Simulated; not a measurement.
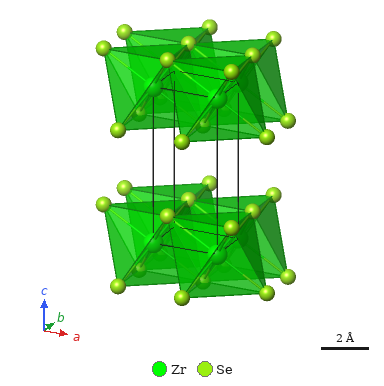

Crystal structure, polyhedral style, seen slightly off an axis. The wireframe shows the conventional unit cell. A few atoms beyond the faces are included. Cell: a = 3.80 Å, b = 3.80 Å, c = 6.82 Å, α = 90.00°, β = 90.00°, γ = 120.00°.

The structure comes from a structure as deposited in the Crystallography Open Database. Earlier steps of the study may have refined or changed the cell and positions. A calculation with the program used it as input.

**What is this?**

It has the composition ZrSe2. It belongs to space group P-3m1 (No. 164) and has a primitive hexagonal lattice. It belongs to the family called cadmium iodide (CdI₂, 1T) type. The cell comprises 1 formula unit: 1 Zr, 2 Se. The polyhedra are ZrSe6 octahedra; they share edges. Zr bonds to six Se in an octahedral arrangement at about 2.7 Å. The Se atoms are each bonded to three Zr in a trigonal pyramidal arrangement at about 2.7 Å. Some metal-metal contacts may not be counted.

Computational set-up: DFT PBE, scalar-relativistic, plane waves, PAW, plane waves up to 420 eV, Brillouin-zone sampling on a 12×12×6 mesh, Gaussian smearing of 0.02 eV, no spin polarisation.

**What is the electronic character?**

A semiconductor at this level, with a gap of 0.40 eV, indirect.

**State the Bader charges by element.**

Zr +1.92 e; Se -0.96 e.

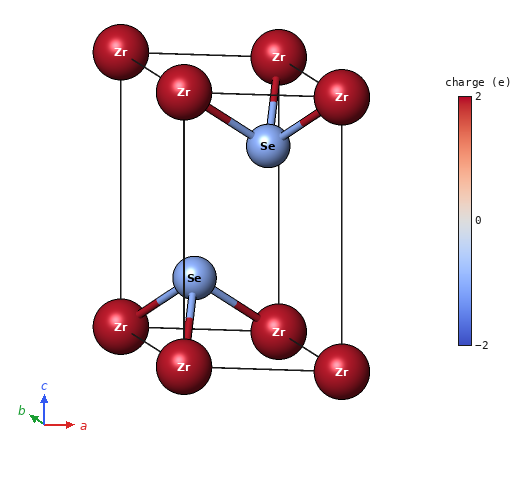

The atoms coloured by those charges. The run's cell of 3 atoms is drawn.

**Is the structure relaxed at this level of theory?**

Yes. All forces vanish to within 0.01 eV/Å. The pressure is 0.0 GPa, close to zero.

Time and hardware: the PBE single point behind this (3 atoms in its input) took 39 s of wall time on one thread of Intel Xeon 6975P-C (Granite Rapids), with a peak memory of 0.68 GiB. Launch command: `dft run input.yaml --threads 1 --pin off --max-ram 2560MiB --backend cpu --events-out ev --progress --plain --runs-dir out`. The host was shared with other jobs. The program was a development build.
